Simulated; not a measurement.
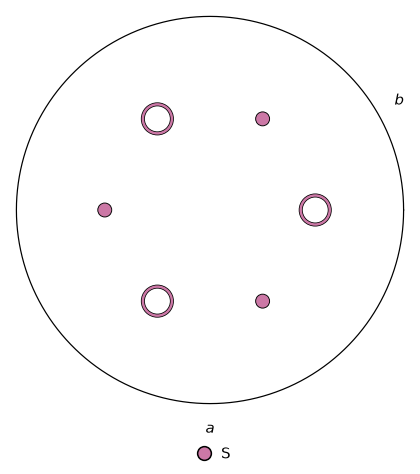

Directions from one bismuth atom at (0, 0, 0) to its bonded neighbours, in stereographic projection down c (filled: above the plane of the page or in it, open: below). Crystal: RbBiS2, the input geometry of an electronic-structure calculation (not necessarily at equilibrium). Geometry calculated from the standardised cell; symmetry tolerance 0.002 Å.

Neighbours are counted up to 3.09 Å for S; other elements are left out.

```
CELL_PARAMETERS angstrom
4.15549 0.00000 0.00000
-2.07775 3.59876 0.00000
0.00000 0.00000 23.14155
ATOMIC_POSITIONS crystal
Rb 0.66667 0.33333 0.83333
Bi 0.00000 0.00000 0.00000
S 0.00000 0.00000 0.73385
S 0.33333 0.66667 0.93282
Rb 0.33333 0.66667 0.16667
Bi 0.66667 0.33333 0.33333
S 0.66667 0.33333 0.06718
S 0.00000 0.00000 0.26615
Rb 0.00000 0.00000 0.50000
Bi 0.33333 0.66667 0.66667
S 0.33333 0.66667 0.40052
S 0.66667 0.33333 0.59948
```

Q: How many neighbours are there, and at what angles?

A: 6: 6 S at 2.86 Å. Angles between bonds: 87° (6×), 93° (6×), 180° (3×).

Q: What is the site's symmetry in the crystal?

A: Point group -3m (D3d), order 12: one threefold axis, three twofold axes, three mirror planes, an inversion centre. In No. 166, R-3m, hexagonal axes this is Wyckoff position 3a.

The calculation behind this (4 atoms in its input) took 49 s of wall time on one thread of Intel Xeon 6975P-C (Granite Rapids). Command: `dft run input.yaml --threads 1 --pin off --max-ram 4096MiB --backend cpu --events-out ev --progress --plain --runs-dir out`. The host was shared with other jobs. The program was a development build.
